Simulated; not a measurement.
System: Bi2Te2Se, space group R-3m (No. 166), 5 atoms in the primitive cell.

```cif
data_structure
_symmetry_space_group_name_H-M 'P 1'
_symmetry_Int_Tables_number 1
_cell_length_a 10.8757
_cell_length_b 10.8757
_cell_length_c 10.8757
_cell_angle_alpha 22.922
_cell_angle_beta 22.922
_cell_angle_gamma 22.922
_cell_volume 171.24
loop_
_atom_site_label
_atom_site_type_symbol
_atom_site_fract_x
_atom_site_fract_y
_atom_site_fract_z
_atom_site_occupancy
Bi1 Bi 0.39172 0.39172 0.39172 1
Bi2 Bi 0.60828 0.60828 0.60828 1
Te1 Te 0.78040 0.78040 0.78040 1
Te2 Te 0.21960 0.21960 0.21960 1
Se1 Se 0.00000 0.00000 0.00000 1
```

Computed with an electronic-structure code: r2SCAN, built-in PAW, no spin polarisation, no spin-orbit coupling, 7×7×7 k mesh, 500 eV cutoff.

What does the calculation give for the electronic structure? The path is Γ–L–B1|B–Z–Γ–X|Q–F–P1–Z|L–P.

The material is gapped. The gap along this path is 0.73 eV and direct: both edges lie at Γ. The top valence level at Γ is a single band, not degenerate (spin aside). The top valence band spans 1.1 eV and the lowest conduction band 1.8 eV. The direct gaps are 1.92 eV at L, 2.81 eV at P1 and 2.81 eV at P.

Spin-orbit coupling is left out, which matters for Bi, Te and Se. The PAW data sets were made with another functional. With spin-orbit coupling the bands at Γ invert, which makes this a topological insulator. The cell is a database's computed one. In reduced coordinates of the cell that was run, L is (0.5, 0, 0), B1 is (0.5, 0.176, −0.176), B is (0.824, 0.5, 0.176), Z is (0.5, 0.5, 0.5), X is (0.338, 0, −0.338), Q is (0.662, 0.338, 0), F is (0.5, 0.5, 0), P1 is (0.662, 0.662, 0.176) and P is (0.824, 0.338, 0.338).

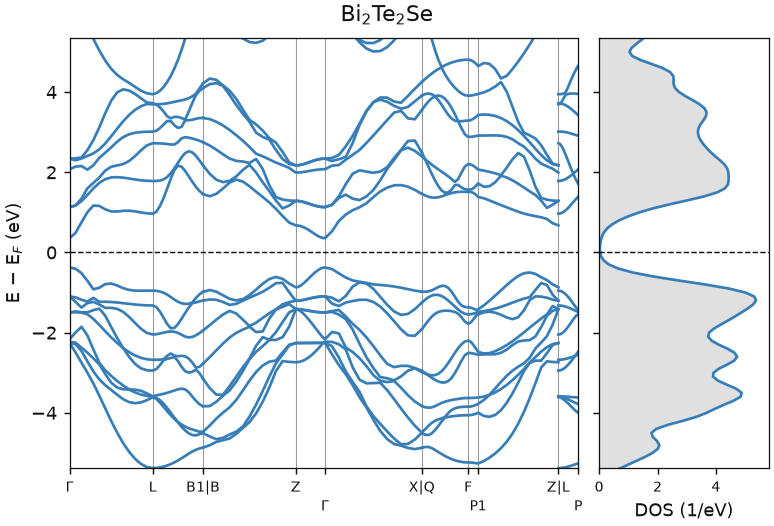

Band structure and density of states. Energies are counted from the Fermi level. The DOS curve is built from the levels of the k mesh with Gaussians 0.55 eV wide, which also blur the band edges; ripples of that width can come from the mesh.

Time and hardware: the r2SCAN band structure behind this (5 atoms in its input) needed 94 s on 2 threads of Intel Xeon at 2.5 GHz (Skylake/Cascade Lake), with a peak memory of 1.3 GiB. Launch command: `dft run input.yaml --threads 2 --pin off --max-ram 5632MiB --backend cpu --events-out ev --progress --plain --runs-dir out`. The host was shared, and the program was a development build.
